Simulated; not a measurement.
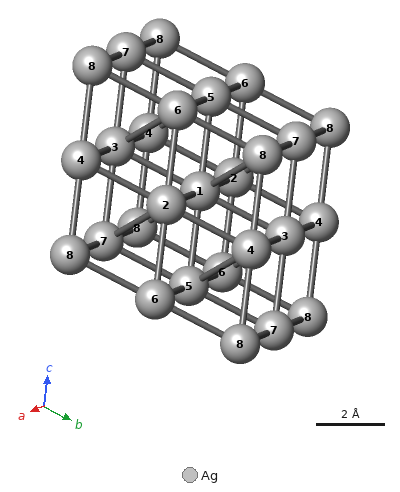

Figure 1. The input geometry (ball-and-stick view of the cell of the calculation, seen slightly off an axis; atoms are numbered from 1 in the order of the input). An atom can appear more than once, as a periodic image. Near neighbours in the periodic cell (some may lie outside the picture): Ag has 8 Ag at 2.87 Å.

# Run report: Ag, single-point calculation

- system: Ag (Im-3m, 8 atoms in the cell)
- method: DFT LDA, scalar-relativistic, plane waves, PAW, no spin polarisation

The structure derives from a Materials Project entry. It belongs to a series of runs on one base structure; here: the relaxed cell repeated 8 times. Figures and captions count atoms from 1; the log counts them from 0 in places.

## What the program printed
```
Engine: dft, x86_64-unknown-linux-gnu
Pseudopotentials: kind: paw
Pseudopotential: Ag, paw, valence charge 19, recommended cutoff 420 eV (normal), Ag.paw
Functional definition: SPW92
  exchange = slater_x
  correlation = pw_c
Crystal: 8 atoms, lattice volume = 145.231 Å³
Basis set: ecut = 420 eV, 2899 PW (Γ)
Bands: 92, of which v1, the nominal top of the filled ones, is band 76 counted from 1 (75 counted from 0)
Symmetry: 384 space group operations
Space group: Im-3m (ITA 229), of the structure as read, at distance tolerance 5.3e-5 Å
k-points: 47 of 1000
Non-local potential: Ag, projectors of the file, l = 0: 3, l = 1: 2, l = 2: 2, l = 3: 1
PAW form: soft (Blöchl's): semilocal exchange-correlation on the pseudo side does not see the compensation charge
PAW frozen core: Ag, regenerated for the run's functional, and the local potential with it (the file was generated under x = pbe(κ = 0.804, μ = 0.2195149727645171), c = pbe(β = 0.06672455060314922))
PAW one-centre angular grid: Ag, 590 points (default); XC on 64 Gauss nodes
Initial density: superposition of atomic densities (neutral atoms: chi_scale 0, normalization atom), corrected by the library's trained network
Initial wavefunctions: pseudopotential atomic-orbital guess
Functional: x = slater, c = lda
SCF iter   1: F=—  HF=-59664.297039 eV  |F-HF|=—  |Δ(HF+E_count)|=         —  Δρ=1.40e-2  dr2=2.46e-1  ethr=1.77e-3  ⟨swp⟩=4.7  Hψ=12862  notcnv=0  defer=115
preconditioner: auto → Kerker (q_TF=auto, 2.749 Å⁻¹)  [metal: Δε(μ)=0.017 eV  Ē_g=10.291 eV  σ=0.150 eV  W_gap=0.06  n_scr=54 (ndim 8)  ℏωp=28.9 eV  f_vac=0.000  D(μ)=3.96/eV (n_scr^D=18)]
SCF iter   2: F=—  HF=-59664.231907 eV  |F-HF|=—  |Δ(HF+E_count)|=   6.51e-2  Δρ=4.20e-3  dr2=1.49e-2  ethr=1.62e-4  ⟨swp⟩=2.2  Hψ=6847  notcnv=0  defer=156
SCF iter   3: F=—  HF=-59664.227479 eV  |F-HF|=—  |Δ(HF+E_count)|=   4.43e-3  Δρ=1.70e-3  dr2=1.37e-3  ethr=9.82e-6  ⟨swp⟩=2.1  Hψ=5290  notcnv=0  defer=156
SCF iter   4: F=—  HF=-59664.227183 eV  |F-HF|=—  |Δ(HF+E_count)|=   2.97e-4  Δρ=1.55e-4  dr2=1.72e-5  ethr=9.04e-7  ⟨swp⟩=3.1  Hψ=8428  notcnv=0  defer=156
SCF iter   5: F=—  HF=-59664.227083 eV  |F-HF|=—  |Δ(HF+E_count)|=   9.96e-5  Δρ=1.78e-5  dr2=4.94e-7  ethr=1.13e-8  ⟨swp⟩=3.0  Hψ=8225  notcnv=0  defer=156
SCF iter   6: F=-59664.227083 eV  HF=-59664.227083 eV  |F-HF|=8.66e-9  |Δ(HF+E_count)|=   9.80e-8  Δρ=3.36e-6  dr2=1.57e-8  ethr=6.58e-11  ⟨swp⟩=11.7  Hψ=27438  notcnv=0
SCF 1 converged in 6 iterations: F = -59664.227083 eV  dr2 = 1.57e-8
  greatest PAW one-centre occupation: 1.002 electrons in one spin orbital (limit 2), on the Ag atom at site 7 (counted from 0), in its partial waves of l = 0
```

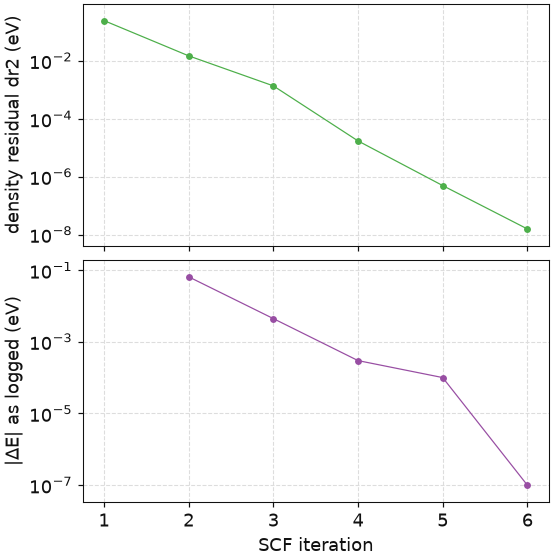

Figure 2. Convergence of the self-consistent field: density residual dr2 and size of the energy change against the SCF iteration. The residual falls at every step.

```
SCF converged after 6 iterations
Free energy (F): -59664.227083 eV
Harris-Foulkes:  -59664.227083 eV  (|F-HF|=8.66e-9)
Internal energy: -59664.185689 eV  (E = F + TS)
E sigma→0 (E₀):  -59664.206386 eV
Entropy (-TS):   -0.041393 eV (-5.174 meV/atom)
Fermi energy:    15.567590 eV
--- Per-component energies (eV) ---
  E_band       = -2104.627873
  E_kinetic    = 4212.839238
  E_local      = -18359.034383  (includes V_loc(G=0)·N_el)
  E_nonlocal   = 693.729137
  E_hartree    = 8263.176011
  E_xc         = -1464.958371
  E_vxc        = -1870.945815  (∫ρ·V_xc dr)
  E_paw        = -30163.468691  (= ΣΔE_a)
  E_vpaw       = -3307.590471  (= ΣTr[D̂ρ^β])
  E_aug_tail   = 0.002051  (compensation charges beyond the density's cutoff)
  E_ewald      = -22852.269141
  E_core_change = 5.798460  (= ΣΔE_core)
  E_smearing   = -0.041393  (= −TS)
  E_closure    = 0.000000  (closes the sum)
  Σ components = -59664.227083   (vs F -59664.227083, Δ=0.00e0)
--- Forces (eV/Å), atoms counted from 1 ---
  atom   1  Ag    -0.00000000     0.00000000     0.00000000
  atom   2  Ag    -0.00000000     0.00000000     0.00000000
  atom   3  Ag    -0.00000000     0.00000000    -0.00000000
  atom   4  Ag    -0.00000000     0.00000000    -0.00000000
  atom   5  Ag    -0.00000000    -0.00000000    -0.00000000
  atom   6  Ag    -0.00000000    -0.00000000     0.00000000
  atom   7  Ag    -0.00000000    -0.00000000     0.00000000
  atom   8  Ag    -0.00000000     0.00000000     0.00000000
  max |Σ_I F_I| component: 2.04e-28 eV/Å
--- Stress (GPa, compression-positive) ---
      -11.398338      -0.000000      -0.000000
       -0.000000     -11.398338      -0.000000
        0.000000      -0.000000     -11.398338
  P = ⅓ Tr σ = -11.3983 GPa (-113.983 kbar)
--- Band table (eV; the first three rows and the last of 47) ---
  k-point 0: bands = ["-76.0167", "-76.0026", "-76.0026", "-76.0026", "-76.0026", "-76.0026", "-76.0026", "-75.9912", "-39.6217", "-39.6217", "-39.6217", "-39.6217", "-39.6217", "-39.6217", "-39.5909", "-39.5909", "-39.5909", "-39.5370", "-39.5370", "-39.5370", "-39.5370", "-39.5370", "-39.5370", "-39.4877", "-39.4877", "-39.4877", "-39.4860", "-39.4860", "-39.4860", "-39.4860", "-39.4860", "-39.4860", "8.1621", "9.5619", "9.5619", "9.5619", "9.5619", "9.5619", "9.5619", "9.6399", "9.6399", "10.2161", "10.2161", "10.2161", "10.2161", "10.2161", "10.2161", "10.9276", "10.9276", "10.9276", "12.1008", "12.1008", "12.1008", "12.1008", "12.1008", "12.1008", "12.1607", "12.1607", "12.2674", "12.2674", "12.2674", "12.2674", "12.2674", "12.2674", "12.8526", "12.8526", "12.8526", "13.0754", "13.0754", "13.0754", "13.0754", "13.0754", "13.0754", "15.5982", "15.5982", "15.5982", "15.5982", "15.5982", "15.5982", "19.3096", "19.3096", "19.3096", "19.3096", "19.3096", "19.3096", "22.1932", "22.1932", "22.1932", "27.3349", "28.6164", "28.6164", "28.6178"]
  k-point 1: bands = ["-76.0163", "-76.0029", "-76.0026", "-76.0026", "-76.0026", "-76.0026", "-76.0023", "-75.9915", "-39.6210", "-39.6199", "-39.6199", "-39.6199", "-39.6199", "-39.6185", "-39.5916", "-39.5896", "-39.5883", "-39.5383", "-39.5374", "-39.5374", "-39.5374", "-39.5374", "-39.5358", "-39.4910", "-39.4889", "-39.4886", "-39.4876", "-39.4874", "-39.4874", "-39.4874", "-39.4874", "-39.4861", "8.2414", "9.5824", "9.6024", "9.6024", "9.6024", "9.6024", "9.6071", "9.6715", "9.6778", "10.2324", "10.2331", "10.2331", "10.2331", "10.2331", "10.2653", "10.9089", "10.9308", "10.9714", "12.0633", "12.0905", "12.0924", "12.0924", "12.0924", "12.0924", "12.1252", "12.1401", "12.1620", "12.2283", "12.2283", "12.2283", "12.2283", "12.2634", "12.7620", "12.7920", "12.8580", "12.9639", "12.9639", "12.9639", "12.9639", "13.0106", "13.0698", "15.0574", "15.6292", "15.6292", "15.6292", "15.6292", "15.8039", "19.3277", "19.5116", "19.5116", "19.5116", "19.5116", "19.9837", "21.9386", "21.9736", "22.3465", "27.6852", "28.3989", "28.3989", "28.3989"]
  k-point 2: bands = ["-76.0153", "-76.0039", "-76.0026", "-76.0026", "-76.0026", "-76.0026", "-76.0015", "-75.9923", "-39.6188", "-39.6147", "-39.6147", "-39.6147", "-39.6147", "-39.6090", "-39.5938", "-39.5858", "-39.5809", "-39.5422", "-39.5388", "-39.5388", "-39.5388", "-39.5388", "-39.5323", "-39.5006", "-39.4961", "-39.4924", "-39.4913", "-39.4913", "-39.4913", "-39.4913", "-39.4875", "-39.4862", "8.4729", "9.6369", "9.7181", "9.7181", "9.7181", "9.7181", "9.7325", "9.7608", "9.7909", "10.2800", "10.2828", "10.2828", "10.2828", "10.2828", "10.4108", "10.8552", "10.9412", "11.1002", "11.7801", "11.9645", "12.0401", "12.0401", "12.0401", "12.0401", "12.0624", "12.0869", "12.1190", "12.1190", "12.1190", "12.1190", "12.1662", "12.2522", "12.5118", "12.6192", "12.7210", "12.7210", "12.7210", "12.7210", "12.8275", "12.8735", "13.0538", "14.0032", "15.6913", "15.6913", "15.6913", "15.6913", "16.3379", "19.3854", "20.0840", "20.0840", "20.0840", "20.0840", "21.3804", "21.3957", "21.4399", "22.7842", "27.4200", "27.4200", "27.4200", "27.4200"]
  k-point 46: bands = ["-76.0033", "-76.0033", "-76.0033", "-76.0033", "-76.0033", "-76.0033", "-76.0019", "-76.0019", "-39.5554", "-39.5554", "-39.5554", "-39.5554", "-39.5554", "-39.5554", "-39.5528", "-39.5528", "-39.5528", "-39.5528", "-39.5528", "-39.5528", "-39.5383", "-39.5383", "-39.5383", "-39.5383", "-39.5383", "-39.5383", "-39.5383", "-39.5383", "-39.5383", "-39.5383", "-39.5383", "-39.5383", "10.5246", "10.5246", "10.5246", "10.5246", "10.5246", "10.5246", "10.6615", "10.6615", "10.6615", "10.6615", "10.6615", "10.6615", "10.8608", "10.8608", "10.8608", "10.8608", "10.8608", "10.8608", "11.3840", "11.3840", "11.3840", "11.3840", "11.3840", "11.3840", "11.3840", "11.3840", "11.3840", "11.3840", "11.3840", "11.3840", "11.8507", "11.8507", "11.8507", "11.8507", "11.8507", "11.8507", "12.2921", "12.2921", "12.2921", "12.2921", "13.7033", "13.7033", "13.7033", "13.7033", "13.7033", "13.7033", "20.7522", "20.7522", "21.7125", "21.7125", "21.7125", "21.7125", "21.7125", "21.7125", "28.0699", "28.0699", "28.0699", "28.0699", "28.0699", "28.0699"]
```

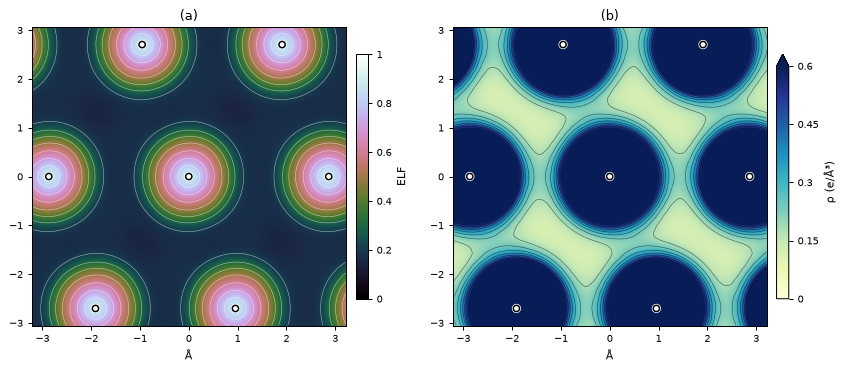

Figure 3. (a) ELF; (b) valence pseudo-density on the (010) plane of the calculation cell. Circles mark the nuclei in the plane (Ag). The section cuts through Ag sites. Ag–Ag (2.87 Å): the density is about 0.22 e/Å³ at the midpoint; the ELF is about 0.15 at the midpoint; no shared electron pair. Away from the nuclei the density in this plane falls to 0.12 e/Å³ at its lowest. The strong features right at Ag lie inside the PAW spheres (semicore, d or f shells) and say nothing about bonding. The fields are those of the smooth PAW valence density.

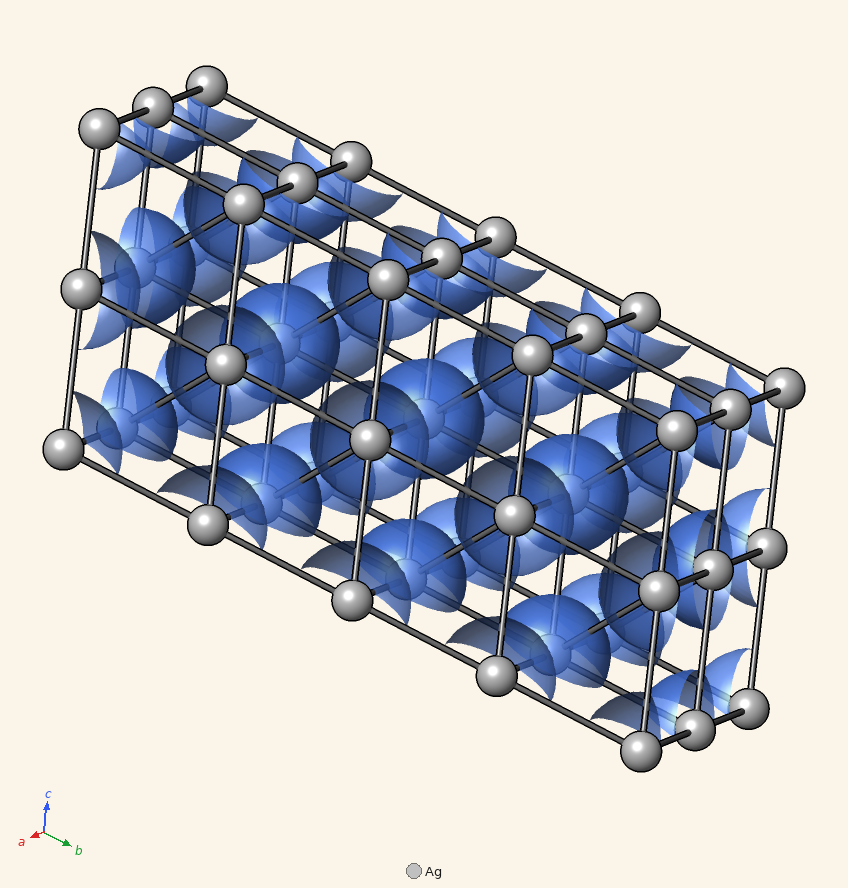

Figure 4. Isosurface of the valence electron density at 0.5 e/Å³ (blue), seen slightly off an axis. Sticks mark near contacts. The outline is the calculation cell. At this value the density breaks into separate islands; it holds about 85 % of the electrons treated as valence (semicore included). It is pinched off along the Ag–Ag (2.87 Å) contacts. On the grid the lowest density along these lines, outside the cores, is 0.22 e/Å³ (Ag–Ag, 2.87 Å).

The run was set up as follows.

## Input
```yaml
crystal:
  lattice:
    - [-3.311308, -3.311308, 3.311308]
    - [-3.311308, 3.311308, -3.311308]
    - [3.311308, -3.311308, -3.311308]
  atoms:
    - { symbol: Ag, position: [0.5, 0.5, 0.5] }
    - { symbol: Ag, position: [0.0, 0.5, 0.5] }
    - { symbol: Ag, position: [0.5, 0.0, 0.5] }
    - { symbol: Ag, position: [0.0, 0.0, 0.5] }
    - { symbol: Ag, position: [0.5, 0.5, 0.0] }
    - { symbol: Ag, position: [0.0, 0.5, 0.0] }
    - { symbol: Ag, position: [0.5, 0.0, 0.0] }
    - { symbol: Ag, position: [0.0, 0.0, 0.0] }
basis:
  ecutwfc: 420
kpoints:
  mp_grid: { grid: [10, 10, 10] }
hamiltonian:
  xc: lda
scf:
  occupations: { method: gaussian, width: 0.15 }
output:
  forces: true
  stress: true
  eigenvalues: true
  write_density: true
  write_potential: true
  elf: true
  volumetric_format: npy
```

Command:
```bash
dft run input.yaml --threads 2 --pin off --max-ram 5120MiB --backend cpu --events-out ev --progress --plain --runs-dir out
```

## Key numbers

```json
{"quantity": "outcome", "value": "converged"}
{"quantity": "space group (tolerance 0.01 Å)", "value": "Im-3m (229)"}
{"quantity": "electrons treated", "value": "152"}
{"quantity": "free energy", "value": "−59664.2271 eV"}
{"quantity": "Fermi energy", "value": "15.568 eV"}
{"quantity": "gap on the k-point mesh", "value": "none (metallic)"}
{"quantity": "pressure", "value": "−11.40 GPa"}
{"quantity": "largest force (length of the vector)", "value": "under 0.001 eV/Å"}
{"quantity": "hardware", "value": "2 threads of AMD EPYC (Zen 3), 32 GiB of memory available, shared host"}
{"quantity": "wall time", "value": "20 s (CPU time 39 s)"}
{"quantity": "peak memory", "value": "0.75 GiB"}
```

## Remarks

The cell is under a tension of 11.4 GPa at this level, so it is not at its volume of zero pressure.
